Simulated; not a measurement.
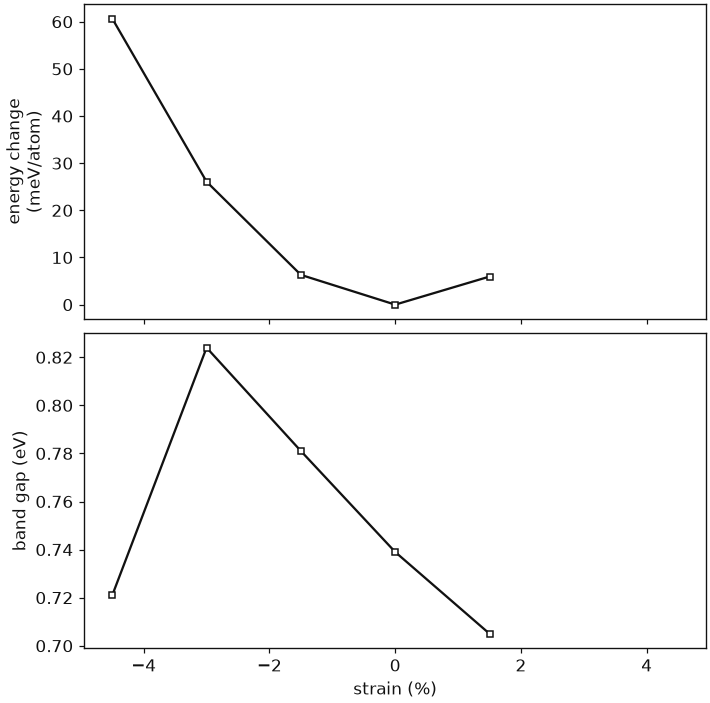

The plot gives the computed energy change and band gap against strain for MoSe₂, space group P6_3/mmc (No. 194).

Cell as given: a = 3.277 Å, b = 3.277 Å, c = 12.738 Å, α = 90.00°, β = 90.00°, γ = 120.00°; 6 atoms.

How it was computed, with an electronic-structure code: energy, stress and cell of a relaxed crystal along a series of strains, atoms and what the cell freedom names relaxed within the symmetry; plane waves with PAW datasets, Γ-centred k mesh; energies extrapolated to zero smearing. Level: PBE with D3(BJ), no spin polarisation.

wave cutoff 420 eV; k mesh 9×9×2; occupations Gaussian; smearing width 0.02 eV; strain kind biaxial in the ab plane; cell freedom length and tilt of c free.

The points at strain 3.0 % and 4.5 % are left out of the plot. What values does the calculation give there?

| strain (%) | energy change (meV/atom) | band gap (eV) |
| --- | --- | --- |
| 3.0 | 23.09 | 0.655 |
| 4.5 | 50.47 | 0.439 |

Caveats: a crossing between the sampled k points may be missed; coarse k mesh; odd k mesh can miss points on the zone edge.

Time and hardware: 7 timed runs behind this (inputs of 6 atoms) took 12 to 57 s of wall time each (median 40 s), on one thread of Intel Xeon Platinum 8259CL (Skylake/Cascade Lake), where recorded. Some hosts were shared with other jobs. The program was a development build.
